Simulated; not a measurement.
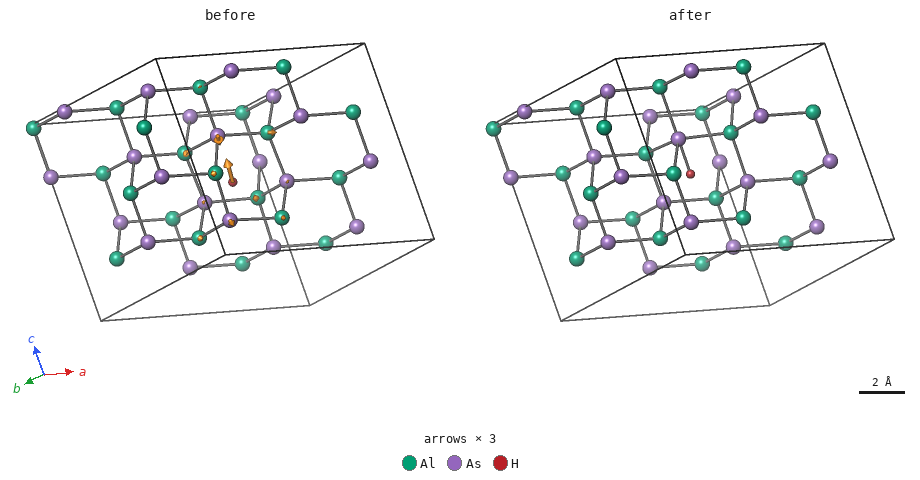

The structure of a defect cell of composition Al₁₆As₁₆H before (left) and after (right) a relaxation, at one scale. The orange arrows give the displacements, 3 times their true length.

A ball-and-stick model of the cell of the calculation (origin shifted), seen from a free direction.

Case: H interstitial, charge +0, atoms relaxed at the host's cell.

These are results of DFT PBE, scalar-relativistic, plane waves, PAW, not measurements.

Input file:
```yaml
crystal:
  lattice:
    - [-5.7279123196, 5.7279123196, -5.7279123196]
    - [5.7279123196, -5.7279123196, -5.7279123196]
    - [-5.7279123196, -5.7279123196, 5.7279123196]
  atoms:
    - { symbol: Al, position: [0.4982635947, 0.2579011827, 0.2537545604], spin: 0.091 }
    - { symbol: Al, position: [0.2559117128, 0.2488169128, 0.4970134299], spin: 0.091 }
    - { symbol: Al, position: [0.0, 0.25, 0.75] }
    - { symbol: Al, position: [0.75, 0.0, 0.25] }
    - { symbol: Al, position: [0.75, 0.25, 0.0] }
    - { symbol: Al, position: [0.5, 0.0, 0.5] }
    - { symbol: Al, position: [0.25, 0.0, 0.75] }
    - { symbol: Al, position: [0.0, 0.75, 0.25] }
    - { symbol: Al, position: [1.0, 1.0, 1.0] }
    - { symbol: Al, position: [0.7513620518, 0.7389661864, 0.4986090507], spin: 0.091 }
    - { symbol: Al, position: [0.4895003065, 0.747515525, 0.7495223982], spin: 0.091 }
    - { symbol: Al, position: [0.2543473895, 0.5122783011, 0.2555840914], spin: 0.091 }
    - { symbol: Al, position: [0.25, 0.75, 0.0] }
    - { symbol: Al, position: [0.0, 0.5, 0.5] }
    - { symbol: Al, position: [0.744519866, 0.5067283218, 0.7524159178], spin: 0.091 }
    - { symbol: Al, position: [0.5, 0.5, 0.0] }
    - { symbol: As, position: [0.5, 0.0, 0.25] }
    - { symbol: As, position: [0.25, 0.0, 0.5] }
    - { symbol: As, position: [0.0, 0.0, 0.75] }
    - { symbol: As, position: [0.75, 0.75, 0.25] }
    - { symbol: As, position: [0.75, 0.0, 0.0] }
    - { symbol: As, position: [0.5035176089, 0.7513712248, 0.4967301205], spin: 0.091 }
    - { symbol: As, position: [0.25, 0.75, 0.75] }
    - { symbol: As, position: [0.0, 0.5, 0.25] }
    - { symbol: As, position: [0.0, 0.75, 0.0] }
    - { symbol: As, position: [0.74998592, 0.5014621555, 0.5024930881], spin: 0.091 }
    - { symbol: As, position: [0.4928231624, 0.4881244895, 0.7502728506], spin: 0.091 }
    - { symbol: As, position: [0.2530157351, 0.2599968594, 0.26121516], spin: 0.091 }
    - { symbol: As, position: [0.25, 0.5, 0.0] }
    - { symbol: As, position: [0.0, 0.25, 0.5] }
    - { symbol: As, position: [0.75, 0.25, 0.75] }
    - { symbol: As, position: [0.5, 0.25, 0.0] }
    - { symbol: H, position: [0.5004795867, 0.5079883588, 0.5195552406], spin: 0.091 }
  host:
    lattice:
      - [0.0, 2.8639561598, 2.8639561598]
      - [2.8639561598, 0.0, 2.8639561598]
      - [2.8639561598, 2.8639561598, 0.0]
    atoms:
      - { symbol: Al, position: [0.0, 0.0, 0.0] }
      - { symbol: As, position: [0.75, 0.75, 0.75] }
basis:
  ecutwfc: 420
  xc_grid: 2
kpoints:
  mp_grid: { grid: [2, 2, 2], shift: [0.5, 0.5, 0.5] }
hamiltonian:
  xc: pbe
scf:
  occupations: { method: gaussian, width: 0.01 }
output:
  forces: true
  stress: false
  eigenvalues: true
  populations: true
  charged_corrections:
    defect_position: [0.5, 0.5, 0.5]
    epsilon: [[11.5641, 0.0, 0.0], [0.0, 11.5641, 0.0], [0.0, 0.0, 11.5641]]
  write_density: true
  write_potential: true
  elf: true
  volumetric_format: npy
magnetization:
  spin_polarized: true
relax:
  adjacent_minimum: "off"
  f_tol: 0.025
  max_steps: 45
```

Run as
```bash
dft run input.yaml --threads 4 --pin off --max-ram 10240MiB --backend cpu --events-out ev --progress --plain --runs-dir out
```

> What changed between the two?

After 7 accepted moves (9 points after the start) the energy has fallen by 0.409 eV per cell of the calculation. Largest force component: 0.87 eV/Å at the start, 0.011 eV/Å at the end. The line search rejected the trial step at point 6 of the run, counted from 0. 1 step only repeated the SCF at the same geometry. The largest move is that of H33, 0.42 Å roughly along +c. Largest moves by element: H 0.42 Å, As 0.22 Å, Al 0.15 Å. The cell doesn't change. Some distances before and after: As27–H33 2.385 → 1.771 Å, Al16–As27 2.416 → 2.642 Å, Al10–As26 2.365 → 2.480 Å, Al2–As28 2.370 → 2.477 Å. New near contacts form, among them: As27–H33 (2.39 → 1.77 Å). Among the angles between lasting bonds that change: Al2–As27–Al16 115.0° → 106.7°, As26–Al15–As27 112.7° → 106.0°, As27–Al2–As28 111.8° → 106.0°. The run took 7.2 min on 4 threads of AMD EPYC 7B13 (Zen 3), with other jobs on the host, peak memory 3 GiB.
